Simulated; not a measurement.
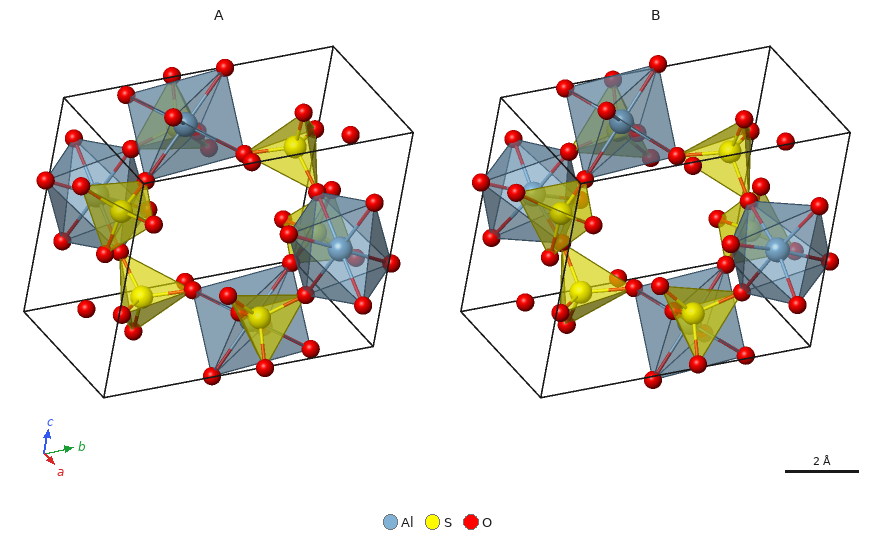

Two geometries of crystalline Al2S3O12 (set up in R-3), drawn at one scale. One is the start of a relaxation, the other its converged end. The picture is a polyhedral view of the reduced cell, seen from a free direction. Lengths and directions refer to the drawn axes.

All numbers below come from DFT, PBE, plane-wave PAW, default files, scalar-relativistic. Settings: plane-wave cutoff 420 eV; k-point mesh 4 × 4 × 4; occupations fermi dirac; smearing width 0.02 eV; no spin polarisation; atoms relaxed in a fixed cell; force threshold 0.02 eV/Å; at most 60 steps.

Q: Which one is relaxed?

A: Structure B is the relaxed one. After 6 geometry steps the energy has fallen by 3.516 eV per cell of the calculation. Largest force component: 4 eV/Å at the start, 0.0024 eV/Å at the end. The largest moves, 0.33 Å, are those of O atoms. By element the largest moves are O 0.33 Å, S 0.15 Å, Al 0.09 Å. The cell stays as it was. Some distances before and after: O–S 1.428 → 1.485 Å, Al–O 1.919 → 1.880 Å. Among the angles between lasting bonds that change: O–Al–O 97.2° → 84.7°, Al–O–S 165.5° → 153.6°, O–Al–O 82.8° → 92.7°. The space group stays R-3 (No. 148).

Run time: a run of the calculation behind this (34 atoms in its input) took 3.1 min on one thread of Intel Xeon 6975P-C (Granite Rapids). Launch command: `dft run input.yaml --threads 1 --pin off --max-ram 3072MiB --backend cpu --events-out ev --progress --plain --runs-dir out`. The host was shared, so the time is rough. The program was a development build.
